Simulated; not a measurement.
Consider YFe2.

Space group Fd-3m; the calculation finds a residual pressure of about −3 GPa at this fixed cell; spin-polarised. Net moment 6.8 μB in the 6-atom cell of the calculation; not all magnetic orders were tried. The cell comes from a database of computed structures, not from a measurement.

Input

```
crystal:
  lattice:
    - [0.0, 3.6745894854, 3.6745894854]
    - [3.6745894854, 0.0, 3.6745894854]
    - [3.6745894854, 3.6745894854, 0.0]
  atoms:
    - { symbol: "Y", position: [0.25, 0.25, 0.25], spin: -1.0 }
    - { symbol: "Y", position: [0.0, 0.0, 0.0], spin: -1.0 }
    - { symbol: Fe, position: [0.625, 0.625, 0.625], spin: 4.0 }
    - { symbol: Fe, position: [0.125, 0.625, 0.625], spin: 4.0 }
    - { symbol: Fe, position: [0.625, 0.125, 0.625], spin: 4.0 }
    - { symbol: Fe, position: [0.625, 0.625, 0.125], spin: 4.0 }
magnetization:
  spin_polarized: true
basis:
  ecutwfc: 500
  fft_grid_basis: typed
kpoints:
  mp_grid: { grid: [8, 8, 8] }
hamiltonian:
  xc: pbe
  pseudopotentials: { kind: paw }
scf:
  occupations: { method: gaussian, width: 0.05 }
output:
  forces: true
  stress: true
  eigenvalues: true
  bader: true
  write_density: true
  volumetric_format: npy
  populations: true
  elf: true
```

Command:

```sh
dft run input.yaml --threads 2 --pin off --max-ram 4096MiB --backend cpu --events-out ev --progress --plain --runs-dir out
```

The picture shows the conventional cell of the magnetic structure (a = 7.35 Å, b = 7.35 Å, c = 7.35 Å, α = 90.00°, β = 90.00°, γ = 90.00°).

These are results of DFT PBE, scalar-relativistic, plane waves, PAW, not measurements.

Q: How does the converged density differ from a superposition of free atoms?

A: Fe–Fe (2.60 Å): Δρ is +0.02 e/Å³ at the midpoint.
Fe–Y (3.05 Å): Δρ is about zero at the midpoint.
Y–Y (3.18 Å): Δρ is −0.04 e/Å³ at the midpoint.
Over the whole cell, outside the masked cores, the largest gain, 0.03 e/Å³, lies 1.4 Å from an iron nucleus, and the largest loss, 0.04 e/Å³, lies 1.4 Å from an yttrium nucleus.
The rearranged charge, half the integral of |Δρ|, is about 0.12 e an atom.
Bader charges: Y +1.31 and Fe −0.66 e. Among metals such charges hang on how the charge between the atoms is shared out.

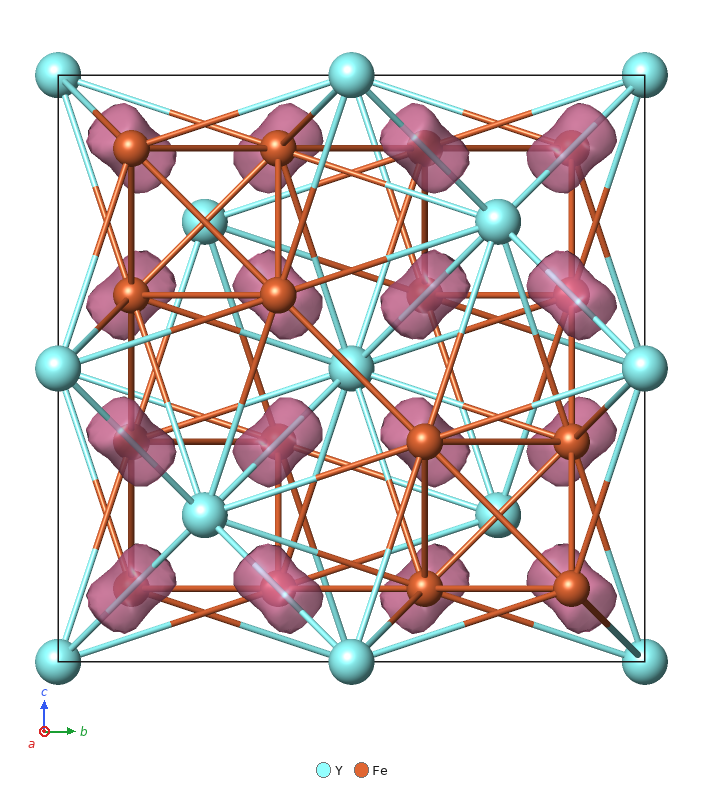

Computed deformation density: pink surfaces at −0.03, none at +0.03 e/Å³, in the conventional cell of the magnetic structure seen along the a axis (the regions close to the nuclei are left out).

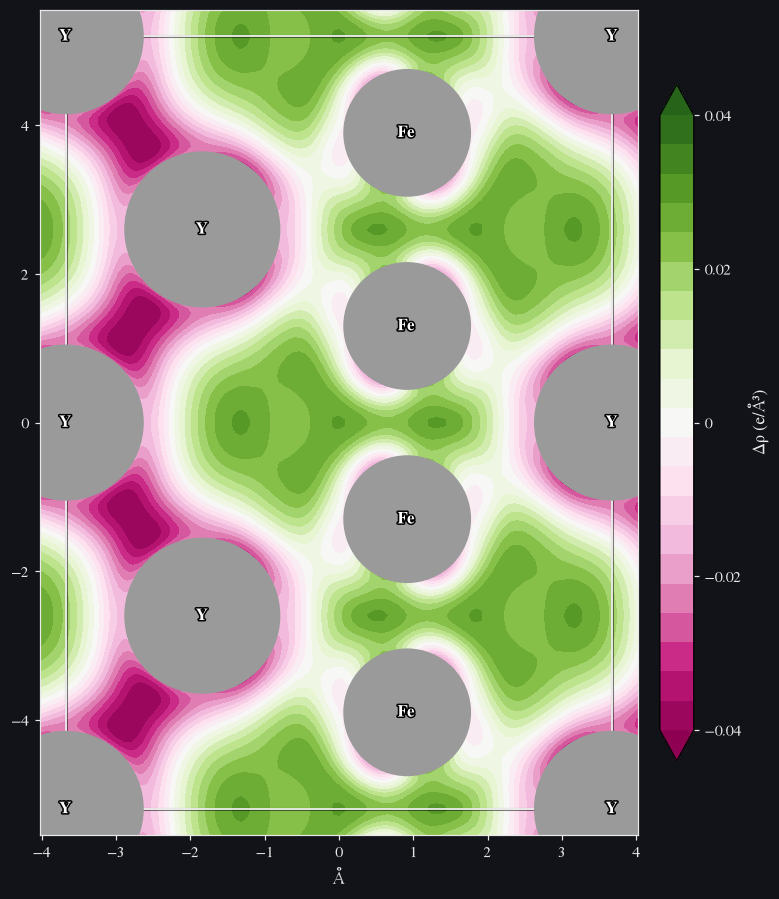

Computed deformation density: a map on the (110) plane of the conventional cell of the magnetic structure, with grey discs over the atomic cores.

Cores are masked to 1.0 Å (Y) and 0.9 Å (Fe).

The plotted fields are those of the smooth pseudo-waves, so they aren't physical inside the PAW spheres.

Run time: 72 s on 2 threads of Arm Neoverse N1, on a shared host, peak memory 0.67 GiB.
